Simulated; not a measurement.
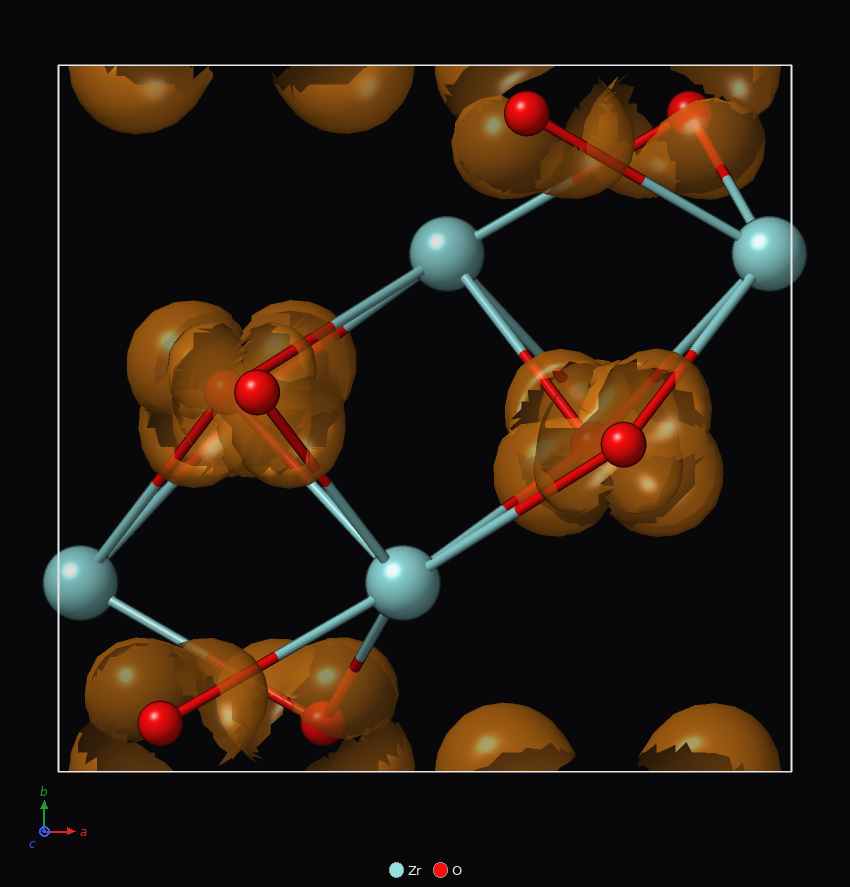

The picture shows: ZrO$_{2}$. Density of the crystal less the sum of free-atom densities: orange surfaces at +0.15, none at −0.15 e/Å³, in the conventional cell seen along the c axis (the regions close to the nuclei are left out). Cores are masked to 1.0 Å (Zr) and 0.6 Å (O).

Space group Pca2_1; the calculation finds a residual pressure of about 6 GPa at this fixed cell. This isn't the usual form at ambient conditions.

Theory: DFT PBE, scalar-relativistic, plane waves, PAW.

In a PAW calculation such maps are meaningful between the atoms, not at the nuclei.

> Read the map: where is density gained and where lost?

O–Zr (2.05 Å): Δρ is +0.08 e/Å³ at the midpoint (inside or at the edge of a masked core, so read it with care).
- Zr–Zr (3.44 Å): Δρ is −0.02 e/Å³ at the midpoint.
- Over the whole cell, outside the masked cores, the largest gain lies at the edge of the masked core of O, and the largest loss lies at the edge of the masked core of Zr.
- In all about 0.32 e an atom is rearranged against the free atoms.
- Bader charges: Zr +2.60 and O −1.30 e.

Cost: the run behind this (12 atoms in its input) took 61 s (wall time) on 2 threads of Intel Xeon 6975P-C (Granite Rapids), with a peak memory of 0.78 GiB. Command: `dft run input.yaml --threads 2 --pin off --max-ram 4096MiB --backend cpu --events-out ev --progress --plain --runs-dir out`. The host was shared with other jobs. The program was a development build.
